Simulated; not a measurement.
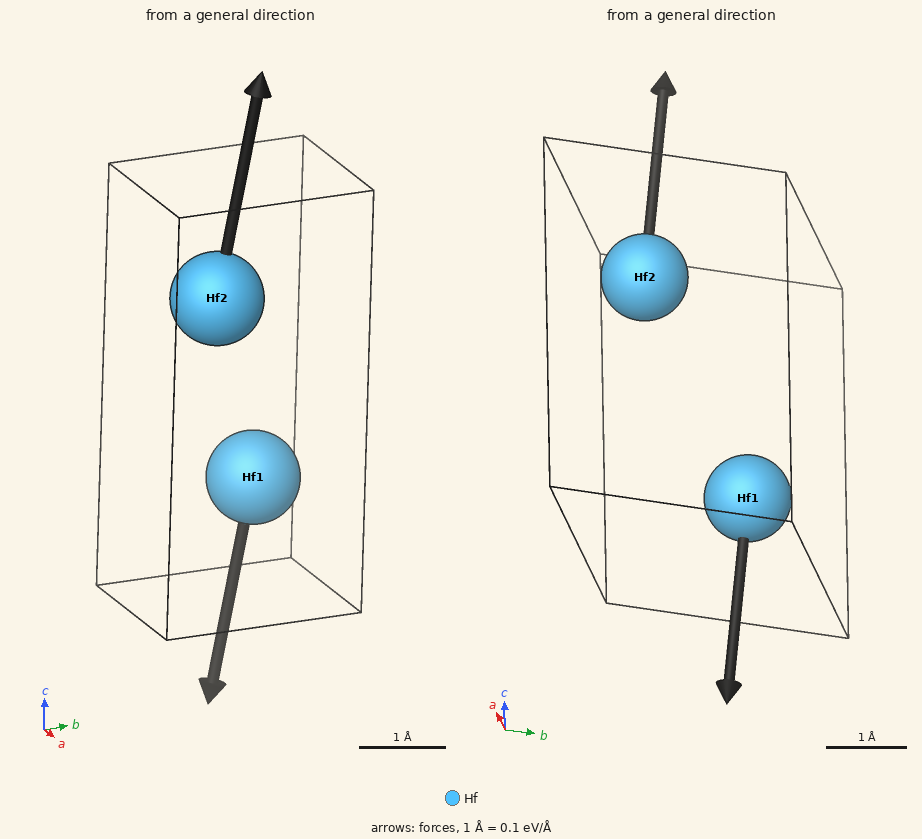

The image is a spheres-only drawing of a crystal, viewed from two general directions. One cell (the run's own, in a reduced setting) is framed, with atoms on its boundary repeated. The arrows are the computed forces on the atoms.

System: Hf. Computational set-up: unnamed code, DFT PBE, scalar-relativistic, plane waves, PAW, 420 eV cutoff, k-points about 0.16 Å⁻¹ apart, Gaussian smearing of 0.1 eV, no spin polarisation.

Do the forces show a relaxed structure?

Answer. No. The atoms still feel forces of up to about 0.23 eV/Å, far above a usual threshold of 0.01 to 0.03 eV/Å.

Which atom carries the strongest force?

Answer. Hf1 and Hf2, about 0.23 eV/Å.

It goes back to a structure as deposited in the Crystallography Open Database. The cell was then strained or its atoms displaced on purpose. It went into a calculation with the program.

Timing: the PBE single point behind this (2 atoms in its input) took 52 s of wall time on one thread (processor not recorded). Command: `dft run input.yaml --threads 1 --pin off --max-ram 1331MiB --backend cpu --events-out ev --progress --plain --runs-dir out`. The program was a development build.
